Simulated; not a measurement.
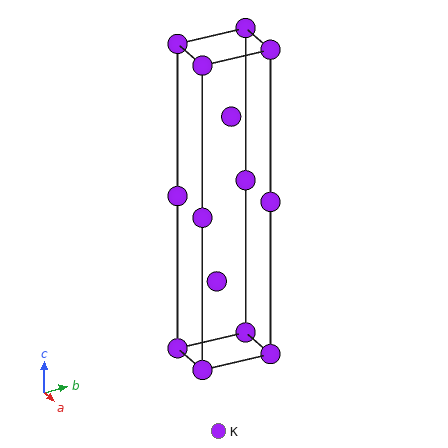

System: K, space group P6_3/mmc (No. 194). The picture shows the conventional cell.

Structure:
```yaml
crystal:
  lattice:
    - [4.61460, 0.00000, 0.00000]
    - [-2.30730, 3.99636, 0.00000]
    - [0.00000, 0.00000, 15.01218]
  atoms:
    - { symbol: K, position: [0.00000, 0.00000, 0.00000] }
    - { symbol: K, position: [0.33333, 0.66667, 0.75000] }
    - { symbol: K, position: [0.00000, 0.00000, 0.50000] }
    - { symbol: K, position: [0.66667, 0.33333, 0.25000] }
```

Computed with an electronic-structure code: elements put in turn on all sites of one element of the given relaxed cell, each crystal relaxed again keeping its symmetry; energy over elements is per atom, over the elements' standard states; plane waves with PAW datasets, Γ-centred k mesh; energies extrapolated to zero smearing. Level: PBE with D3(BJ), no spin polarisation.

```csv
setting,value
wave cutoff,420 eV
```

Describe the result: the formation energies of the crystals made by putting other elements on the sites of K. The cases: Na; Cs; Rb; Cu.

The lowest is Rb, at −0.0023 eV/atom; the next, Na, is 0.0013 eV/atom higher.

| element in place of K | formation energy (eV/atom) | volume per atom (Å³) |
| --- | --- | --- |
| Na | −0.0010 | 34.1 |
| Cs | −0.0007 | 110.2 |
| Rb | −0.0023 | 85.7 |
| Cu | 0.0062 | 11.3 |

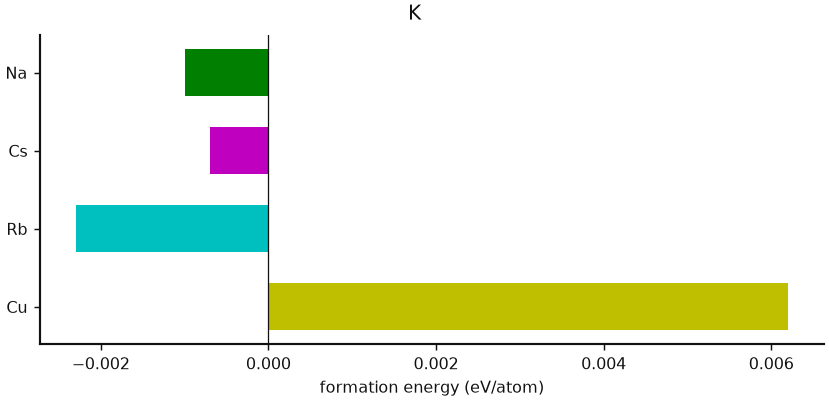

Cost: 5 timed runs behind this (PBE+D3(BJ) cell relaxation; inputs of 4 atoms) took 9.4 to 88 s of wall time each (median 46 s), on one thread of Arm Neoverse V2 or Intel Xeon Platinum 8488C (Sapphire Rapids). Launch command: `dft run input.yaml --threads 1 --pin off --max-ram 2560MiB --backend cpu --events-out ev --progress --plain --runs-dir out`. The hosts were shared, so the times are rough. The program was a development build.
